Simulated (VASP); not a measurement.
# Optical-spectrum calculation of LaP (part 2 of 4)

The same run, continued: LaP (Fm-3m, 8 atoms in the cell); Kohn-Sham DFT of a periodic cell, PBE with D3, VASP PAW PBE potentials, minimal, no spin polarisation (VASP 6.6.1); cutoff 500 eV, 5×5×5 k-mesh, Gaussian smearing of 0.1 eV. The structure derives from an entry of the Crystallography Open Database.

Geometry of the input (Å; fractional positions):
```
6.0250  0.0000  0.0000
0.0000  6.0250  0.0000
0.0000  0.0000  6.0250
La 0.0000  0.0000  0.0000
La 0.0000  0.5000  0.5000
La 0.5000  0.0000  0.5000
La 0.5000  0.5000  0.0000
P  0.5000  0.0000  0.0000
P  0.0000  0.5000  0.0000
P  0.0000  0.0000  0.5000
P  0.5000  0.5000  0.5000
```

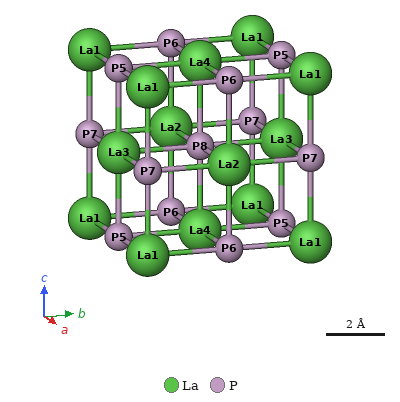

The structure (ball-and-stick view of the cell of the calculation, seen slightly off an axis; atoms are numbered from 1 in the order of the input).

Parts of OUTCAR, continued
```
 k-point     5 :       0.4000    0.2000    0.0000
  band No.  band energies     occupation
      1     -25.2720      2.00000
      2     -25.2543      2.00000
      3     -25.2384      2.00000
      4     -25.2365      2.00000
      5      -9.2718      2.00000
      6      -9.2444      2.00000
      7      -9.2248      2.00000
      8      -9.1911      2.00000
      9      -9.1336      2.00000
     10      -9.1010      2.00000
     11      -8.9910      2.00000
     12      -8.9753      2.00000
     13      -8.9740      2.00000
     14      -8.9239      2.00000
     15      -8.9112      2.00000
     16      -8.8539      2.00000
     17      -2.0576      2.00000
     18      -1.9504      2.00000
     19      -1.8612      2.00000
     20      -1.8517      2.00000
     21       4.4327      2.00000
     22       4.5854      2.00000
     23       4.6114      2.00000
     24       4.6251      2.00000
     25       5.3011      2.00000
     26       5.3705      2.00000
     27       5.4556      2.00000
     28       5.5247      2.00000
     29       5.6176      2.00000
     30       5.6476      2.00000
     31       5.8542      2.00000
     32       5.9756      2.00000
     33       7.4841      0.00000
     34       7.8674      0.00000
     35       8.2949      0.00000
     36       8.3867      0.00000
     37       9.0228      0.00000
     38       9.0675      0.00000
     39       9.1099      0.00000
     40       9.2045      0.00000
     41       9.3437      0.00000
     42       9.3495      0.00000
     43       9.3554      0.00000
     44       9.4011      0.00000

 [... the levels of 4 k-points are left out ...]

 k-point    10 :       0.4000    0.4000    0.4000
  band No.  band energies     occupation
      1     -25.2544      2.00000
      2     -25.2483      2.00000
      3     -25.2483      2.00000
      4     -25.2483      2.00000
      5      -9.4722      2.00000
      6      -9.4722      2.00000
      7      -9.4722      2.00000
      8      -9.4478      2.00000
      9      -8.9051      2.00000
     10      -8.9051      2.00000
     11      -8.9051      2.00000
     12      -8.8846      2.00000
     13      -8.8846      2.00000
     14      -8.8846      2.00000
     15      -8.8655      2.00000
     16      -8.8655      2.00000
     17      -1.3792      2.00000
     18      -1.3388      2.00000
     19      -1.3388      2.00000
     20      -1.3388      2.00000
     21       3.6113      2.00000
     22       3.6113      2.00000
     23       3.6113      2.00000
     24       3.6620      2.00000
     25       4.8843      2.00000
     26       4.8843      2.00000
     27       4.8843      2.00000
     28       4.9055      2.00000
     29       4.9055      2.00000
     30       4.9141      2.00000
     31       4.9141      2.00000
     32       4.9141      2.00000
     33       8.8288      0.00000
     34       8.8833      0.00000
     35       8.8833      0.00000
     36       8.8833      0.00000
     37       9.2280      0.00000
     38       9.2280      0.00000
     39       9.2280      0.00000
     40       9.2284      0.00000
     41       9.2284      0.00000
     42       9.2870      0.00000
     43       9.2870      0.00000
     44       9.2870      0.00000
 [bands above 44 left out]

------------------------ aborting loop because EDIFF is reached ----------------------------------------

 Edisp (eV)   -2.09445

 E8    (eV) :    -1.2328

  FORCE on cell =-STRESS in cart. coord.  units (eV):
  Direction    XX          YY          ZZ          XY          YZ          ZX
  --------------------------------------------------------------------------------------
  -------------------------------------------------------------------------------------
  Total      -1.22126    -1.22126    -1.22126    -0.00000     0.00000     0.00000
  in kB      -8.94639    -8.94639    -8.94639    -0.00000     0.00000     0.00000
  external pressure =       -8.95 kB  Pullay stress =        0.00 kB

 VOLUME and BASIS-vectors are now :
 -----------------------------------------------------------------------------
  energy-cutoff  :      500.00
  volume of cell :      218.71
      direct lattice vectors                 reciprocal lattice vectors
     6.025000000  0.000000000  0.000000000     0.165975104  0.000000000  0.000000000
     0.000000000  6.025000000  0.000000000     0.000000000  0.165975104  0.000000000
     0.000000000  0.000000000  6.025000000     0.000000000  0.000000000  0.165975104

 POSITION                                       TOTAL-FORCE (eV/Angst)
 -----------------------------------------------------------------------------------
      0.00000      0.00000      0.00000        -0.000000      0.000000     -0.000000
      0.00000      3.01250      3.01250        -0.000000      0.000000     -0.000000
      3.01250      0.00000      3.01250         0.000000      0.000000      0.000000
      3.01250      3.01250      0.00000         0.000000      0.000000      0.000000
      3.01250      0.00000      0.00000         0.000000     -0.000000      0.000000
      0.00000      3.01250      0.00000         0.000000     -0.000000      0.000000
      0.00000      0.00000      3.01250         0.000000      0.000000     -0.000000
      3.01250      3.01250      3.01250         0.000000     -0.000000     -0.000000
 -----------------------------------------------------------------------------------
    total drift:                                0.000000      0.000000     -0.000000

  FREE ENERGIE OF THE ION-ELECTRON SYSTEM (eV)
  ---------------------------------------------------
  free  energy   TOTEN  =       -55.8924203237 eV

  energy  without entropy=      -55.8843976725  energy(sigma->0) =      -55.88840900

 electrical conductivity sigma (Mega S m-1) (frequency dependency in vasprun.xml)
  --------------------------------------------------------------------------------------
       0.001      -0.000      -0.000
      -0.000       0.001      -0.000
      -0.000      -0.000       0.001

  frequency dependent IMAGINARY DIELECTRIC FUNCTION (independent particle, no local field effects) density-density
     E(ev)      X         Y         Z        XY        YZ        ZX
  --------------------------------------------------------------------------------------------------------------
     0.00000     0.00000     0.00000     0.00000     0.00000     0.00000     0.00000
     0.43368    23.62442    23.62442    23.62442    -0.00000    -0.00000    -0.00000
     0.86736     5.90312     5.90312     5.90312    -0.00000    -0.00000    -0.00000
     1.30104     4.90903     4.90903     4.90903    -0.00000    -0.00000    -0.00000
     1.73472    11.13256    11.13256    11.13256    -0.00000    -0.00000     0.00000
     2.16840     8.21883     8.21883     8.21883    -0.00000    -0.00000    -0.00000
     2.60207     6.55518     6.55518     6.55518     0.00000    -0.00000    -0.00000
     3.03575    11.82070    11.82070    11.82070     0.00000     0.00000    -0.00000
     3.46943     7.76119     7.76119     7.76119    -0.00000    -0.00000     0.00000
     3.90311     9.96549     9.96549     9.96549    -0.00000     0.00000    -0.00000
     4.33679     6.31722     6.31722     6.31722    -0.00000     0.00000    -0.00000
     4.77047     2.98876     2.98876     2.98876    -0.00000     0.00000     0.00000
     5.20415     2.64506     2.64506     2.64506     0.00000     0.00000     0.00000
     5.63783     0.97418     0.97418     0.97418    -0.00000     0.00000     0.00000
     6.07151     0.33703     0.33703     0.33703    -0.00000    -0.00000    -0.00000
     6.50519     0.17492     0.17492     0.17492    -0.00000    -0.00000     0.00000
     6.93887     0.10023     0.10023     0.10023    -0.00000    -0.00000     0.00000
     7.37254     0.06943     0.06943     0.06943    -0.00000    -0.00000    -0.00000
     7.80622     0.05421     0.05421     0.05421    -0.00000    -0.00000    -0.00000
     8.23990     0.04620     0.04620     0.04620    -0.00000    -0.00000    -0.00000
     8.67358     0.04699     0.04699     0.04699    -0.00000    -0.00000    -0.00000
     9.10726     0.08017     0.08017     0.08017    -0.00000    -0.00000    -0.00000
     9.54094     0.29438     0.29438     0.29438    -0.00000    -0.00000    -0.00000
     9.97462     0.26773     0.26773     0.26773    -0.00000    -0.00000     0.00000
    10.40830     0.22599     0.22599     0.22599     0.00000     0.00000     0.00000
    10.84198     0.14370     0.14370     0.14370     0.00000     0.00000    -0.00000
    11.27566     0.13260     0.13260     0.13260    -0.00000    -0.00000     0.00000
    11.70934     0.11877     0.11877     0.11877    -0.00000    -0.00000     0.00000
    12.14301     0.20799     0.20799     0.20799    -0.00000    -0.00000     0.00000
    12.57669     0.03435     0.03435     0.03435    -0.00000    -0.00000     0.00000
    13.01037     0.01954     0.01954     0.01954    -0.00000    -0.00000     0.00000
    13.44405     0.01680     0.01680     0.01680    -0.00000    -0.00000     0.00000
    13.87773     0.01664     0.01664     0.01664    -0.00000    -0.00000     0.00000
    14.31141     0.01832     0.01832     0.01832    -0.00000    -0.00000     0.00000
    14.74509     0.02303     0.02303     0.02303    -0.00000    -0.00000    -0.00000
    15.17877     0.04242     0.04242     0.04242    -0.00000    -0.00000    -0.00000
    15.61245     0.12394     0.12394     0.12394    -0.00000    -0.00000    -0.00000
    16.04613     0.20462     0.20462     0.20462    -0.00000    -0.00000    -0.00000
    16.47981     0.69689     0.69689     0.69689    -0.00000     0.00000    -0.00000
    16.91349     0.61417     0.61417     0.61417    -0.00000    -0.00000    -0.00000
    17.34716     1.13585     1.13585     1.13585    -0.00000    -0.00000     0.00000
    17.78084     1.00688     1.00688     1.00688    -0.00000    -0.00000    -0.00000
    18.21452     1.20614     1.20614     1.20614    -0.00000    -0.00000     0.00000
    18.64820     0.81855     0.81855     0.81855    -0.00000    -0.00000    -0.00000
    19.08188     0.80307     0.80307     0.80307    -0.00000    -0.00000     0.00000
    19.51556     0.55580     0.55580     0.55580     0.00000     0.00000    -0.00000
    19.94924     0.18748     0.18748     0.18748     0.00000     0.00000    -0.00000
    20.38292     0.06116     0.06116     0.06116     0.00000     0.00000    -0.00000
    20.81660     0.02382     0.02382     0.02382     0.00000     0.00000    -0.00000
    21.25028     0.01547     0.01547     0.01547     0.00000     0.00000    -0.00000
    21.68396     0.01135     0.01135     0.01135    -0.00000     0.00000    -0.00000
    22.11763     0.00887     0.00887     0.00887    -0.00000     0.00000     0.00000
    22.55131     0.00720     0.00720     0.00720    -0.00000     0.00000     0.00000
    22.98499     0.00602     0.00602     0.00602    -0.00000     0.00000     0.00000
    23.41867     0.00514     0.00514     0.00514    -0.00000     0.00000     0.00000
    23.85235     0.00445     0.00445     0.00445    -0.00000     0.00000     0.00000
    24.28603     0.00391     0.00391     0.00391    -0.00000     0.00000     0.00000
    24.71971     0.00347     0.00347     0.00347    -0.00000     0.00000     0.00000
    25.15339     0.00311     0.00311     0.00311    -0.00000     0.00000     0.00000
    25.58707     0.00281     0.00281     0.00281    -0.00000     0.00000     0.00000
    26.02075     0.00255     0.00255     0.00255    -0.00000     0.00000     0.00000
    26.45443     0.00233     0.00233     0.00233    -0.00000     0.00000     0.00000
    26.88810     0.00214     0.00214     0.00214    -0.00000     0.00000     0.00000
    27.32178     0.00197     0.00197     0.00197    -0.00000     0.00000     0.00000
    27.75546     0.00182     0.00182     0.00182    -0.00000     0.00000     0.00000
    28.18914     0.00169     0.00169     0.00169    -0.00000     0.00000     0.00000
    28.62282     0.00157     0.00157     0.00157    -0.00000     0.00000     0.00000
    29.05650     0.00147     0.00147     0.00147    -0.00000     0.00000     0.00000
    29.49018     0.00137     0.00137     0.00137    -0.00000     0.00000     0.00000
    29.92386     0.00129     0.00129     0.00129    -0.00000     0.00000     0.00000
    30.35754     0.00121     0.00121     0.00121    -0.00000     0.00000     0.00000
    30.79122     0.00114     0.00114     0.00114    -0.00000     0.00000     0.00000
    31.22490     0.00108     0.00108     0.00108    -0.00000     0.00000     0.00000
    31.65857     0.00103     0.00103     0.00103    -0.00000     0.00000     0.00000
    32.09225     0.00097     0.00097     0.00097    -0.00000     0.00000     0.00000
    32.52593     0.00093     0.00093     0.00093    -0.00000     0.00000     0.00000
    32.95961     0.00087     0.00087     0.00087    -0.00000     0.00000     0.00000
    33.39329     0.00083     0.00083     0.00083    -0.00000     0.00000     0.00000
    33.82697     0.00079     0.00079     0.00079    -0.00000     0.00000     0.00000
    34.26065     0.00075     0.00075     0.00075    -0.00000     0.00000     0.00000
    34.69433     0.00073     0.00073     0.00073    -0.00000     0.00000     0.00000
    35.12801     0.00068     0.00068     0.00068    -0.00000     0.00000     0.00000
    35.56169     0.00065     0.00065     0.00065    -0.00000     0.00000     0.00000
    35.99537     0.00062     0.00062     0.00062    -0.00000     0.00000     0.00000
    36.42904     0.00059     0.00059     0.00059    -0.00000     0.00000     0.00000
    36.86272     0.00057     0.00057     0.00057    -0.00000     0.00000     0.00000
    37.29640     0.00055     0.00055     0.00055    -0.00000     0.00000     0.00000
    37.73008     0.00052     0.00052     0.00052    -0.00000     0.00000     0.00000
    38.16376     0.00050     0.00050     0.00050    -0.00000     0.00000     0.00000
    38.59744     0.00048     0.00048     0.00048    -0.00000     0.00000     0.00000
    39.03112     0.00046     0.00046     0.00046    -0.00000     0.00000     0.00000
    39.46480     0.00045     0.00045     0.00045    -0.00000     0.00000     0.00000
    39.89848     0.00043     0.00043     0.00043    -0.00000     0.00000     0.00000
    40.33216     0.00041     0.00041     0.00041    -0.00000     0.00000     0.00000
    40.76584     0.00040     0.00040     0.00040    -0.00000     0.00000     0.00000
    41.19952     0.00038     0.00038     0.00038    -0.00000     0.00000     0.00000
    41.63319     0.00037     0.00037     0.00037    -0.00000     0.00000     0.00000
    42.06687     0.00036     0.00036     0.00036    -0.00000     0.00000     0.00000
    42.50055     0.00035     0.00035     0.00035    -0.00000     0.00000     0.00000
    42.93423     0.00033     0.00033     0.00033    -0.00000     0.00000     0.00000

  frequency dependent      REAL DIELECTRIC FUNCTION (independent particle, no local field effects) density-density
     E(ev)        X           Y           Z          XY          YZ          ZX
  --------------------------------------------------------------------------------------------------------------
     0.00000   130.50773   130.50773   130.50773    -0.00000    -0.00000    -0.00000
     0.43368    -6.38074    -6.38074    -6.38074    -0.00000    -0.00000    -0.00000
     0.86736     0.61919     0.61919     0.61919    -0.00000    -0.00000    -0.00000
     1.30104     7.37106     7.37106     7.37106    -0.00000    -0.00000    -0.00000
     1.73472     6.95534     6.95534     6.95534    -0.00000    -0.00000    -0.00000
     2.16840     2.35228     2.35228     2.35228     0.00000     0.00000     0.00000
     2.60207     4.03941     4.03941     4.03941     0.00000     0.00000     0.00000
     3.03575     4.06720     4.06720     4.06720    -0.00000     0.00000    -0.00000
     3.46943     0.23598     0.23598     0.23598     0.00000     0.00000     0.00000
     3.90311    -2.01650    -2.01650    -2.01650     0.00000     0.00000     0.00000
     4.33679    -5.27621    -5.27621    -5.27621     0.00000     0.00000     0.00000
     4.77047    -3.57104    -3.57104    -3.57104     0.00000     0.00000     0.00000
     5.20415    -3.95448    -3.95448    -3.95448     0.00000     0.00000     0.00000
     5.63783    -2.84417    -2.84417    -2.84417     0.00000     0.00000     0.00000
     6.07151    -2.02673    -2.02673    -2.02673     0.00000     0.00000     0.00000
     6.50519    -1.31867    -1.31867    -1.31867     0.00000     0.00000     0.00000
     6.93887    -0.82231    -0.82231    -0.82231     0.00000     0.00000     0.00000
     7.37254    -0.48540    -0.48540    -0.48540     0.00000     0.00000     0.00000
     7.80622    -0.22170    -0.22170    -0.22170     0.00000     0.00000     0.00000
     8.23990    -0.00665    -0.00665    -0.00665     0.00000     0.00000     0.00000
     8.67358     0.18595     0.18595     0.18595     0.00000     0.00000     0.00000
     9.10726     0.39521     0.39521     0.39521     0.00000     0.00000     0.00000
     9.54094     0.38367     0.38367     0.38367     0.00000     0.00000     0.00000
     9.97462     0.58907     0.58907     0.58907     0.00000     0.00000     0.00000
    10.40830     0.30156     0.30156     0.30156    -0.00000     0.00000    -0.00000
    10.84198     0.47555     0.47555     0.47555     0.00000     0.00000     0.00000
    11.27566     0.52316     0.52316     0.52316     0.00000     0.00000     0.00000
    11.70934     0.64454     0.64454     0.64454    -0.00000    -0.00000     0.00000
    12.14301     0.54465     0.54465     0.54465     0.00000     0.00000    -0.00000
    12.57669     0.61884     0.61884     0.61884     0.00000     0.00000    -0.00000
    13.01037     0.72228     0.72228     0.72228     0.00000     0.00000    -0.00000
    13.44405     0.79936     0.79936     0.79936     0.00000     0.00000    -0.00000
    13.87773     0.87106     0.87106     0.87106     0.00000     0.00000    -0.00000
    14.31141     0.94598     0.94598     0.94598     0.00000     0.00000    -0.00000
    14.74509     1.03363     1.03363     1.03363     0.00000     0.00000    -0.00000
    15.17877     1.15664     1.15664     1.15664     0.00000     0.00000    -0.00000
    15.61245     1.27365     1.27365     1.27365     0.00000     0.00000    -0.00000
    16.04613     1.52615     1.52615     1.52615    -0.00000     0.00000    -0.00000
    16.47981     1.40156     1.40156     1.40156    -0.00000     0.00000    -0.00000
    16.91349     1.14018     1.14018     1.14018    -0.00000    -0.00000     0.00000
    17.34716     1.35634     1.35634     1.35634    -0.00000    -0.00000    -0.00000
    17.78084     0.94971     0.94971     0.94971     0.00000     0.00000    -0.00000
    18.21452     0.65715     0.65715     0.65715     0.00000     0.00000     0.00000
    18.64820     0.31882     0.31882     0.31882     0.00000     0.00000     0.00000
    19.08188     0.36153     0.36153     0.36153     0.00000     0.00000    -0.00000
    19.51556     0.00697     0.00697     0.00697     0.00000     0.00000     0.00000
    19.94924     0.10049     0.10049     0.10049    -0.00000    -0.00000    -0.00000
    20.38292     0.27334     0.27334     0.27334    -0.00000    -0.00000     0.00000
    20.81660     0.41439     0.41439     0.41439    -0.00000     0.00000     0.00000
```

Run time: the VASP run behind this (8 atoms in its input) took 3.1 min of wall time on one MPI rank of Intel Xeon Platinum 8259CL (Skylake/Cascade Lake). The host was shared with other jobs, which can slow a run.
